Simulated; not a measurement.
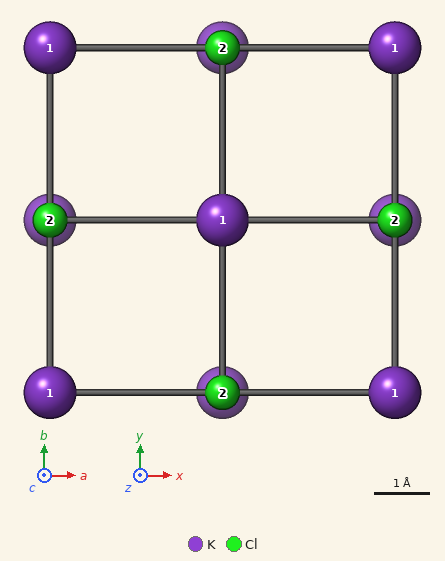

A scan of crystalline KCl (Fm-3m): the cell is strained equally along x and y, with the atoms kept at their fractional coordinates. x, y and z are the Cartesian axes of the input. The picture shows the reference cell. The picture is a ball-and-stick view of the conventional cell (4 times the calculation's cell), seen along the c axis. Lengths and directions refer to the drawn axes.

Theory: DFT LDA, scalar-relativistic, plane waves, PAW. Settings: plane-wave cutoff 420 eV; k-point mesh 6 × 6 × 6; occupations gaussian; smearing width 0.05 eV; no spin polarisation. Energies (free energies at the smearing named) are counted from the cell as listed in its source, which wasn't relaxed.

```xyz
2
Lattice="0.0000 3.1561 3.1561 3.1561 0.0000 3.1561 3.1561 3.1561 0.0000" Properties=species:S:1:pos:R:3 pbc="T T T"
K     0.0000    0.0000    0.0000
Cl    3.1561    3.1561    3.1561
```

**Give the energy at each point (the strain: −0.060, −0.045, −0.030, 0.000, 0.015, 0.045, 0.060).**

```tsv
strain	energy change (meV/atom)
−0.060	−13.2
−0.045	−18.2
−0.030	−16.9
0.000	0.0
0.015	13.8
0.045	48.4
0.060	68.2
```

The lowest computed point lies at the strain −0.045 (−18.2 meV/atom). The end points stand at −13.2 meV/atom (−0.06) and 68.2 meV/atom (0.06). The unrelaxed reference is under a pressure of −2.1 GPa, which tilts the curve. The distortion takes the space group from Fm-3m to I4/mmm. At the strain −0.06 the cell of the drawing goes a 6.312 → 5.933 Å, b 6.312 → 5.933 Å.

As a plot:

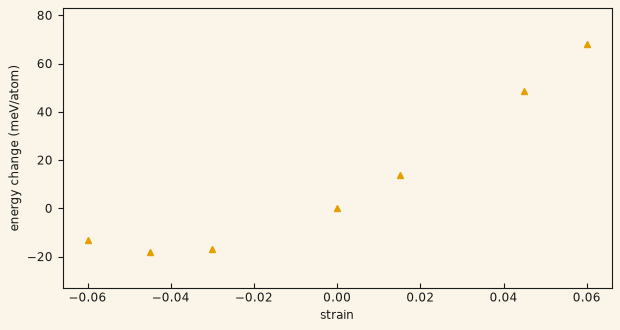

Timing: 7 of the runs behind this (LDA single point; inputs of 2 atoms) needed 1.2 to 2.7 s of wall time each (median 1.8 s), on one thread (processor not recorded). Launch command: `dft run input.yaml --threads 1 --pin off --max-ram 1228MiB --backend cpu --events-out ev --progress --plain --runs-dir out`. The program was a development build.
